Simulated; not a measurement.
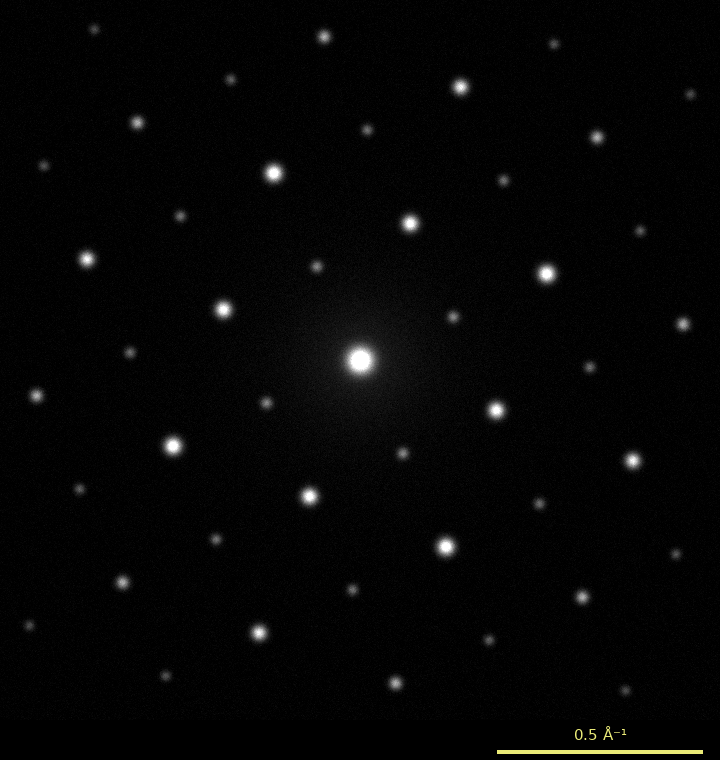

Computed electron diffraction pattern, 300 kV, single scattering only, B = 1 Å².

Phase: TiPbO₃, space group Pm-3m (No. 221), a = 3.97 Å. Structure: the input geometry of an electronic-structure calculation (not necessarily at equilibrium).

```csv
atom,site,symmetry,x,y,z
Pb,1a,m-3m,0.0000,0.0000,0.0000
Ti,1b,m-3m,0.5000,0.5000,0.5000
O,3c,4/mm.m,0.0000,0.5000,0.5000
```

**Which low-index zone axis gives this pattern?**

The spots form a square net with both shortest vectors at d = 3.97 Å, 90.0° apart. They index as 1 0 0 and 0 1 0, so the zone axis is [001] (or an equivalent direction of <001>).

Timing: the calculation behind this (5 atoms in its input) took 7.5 s on 2 threads (processor not recorded). The program was a development build.
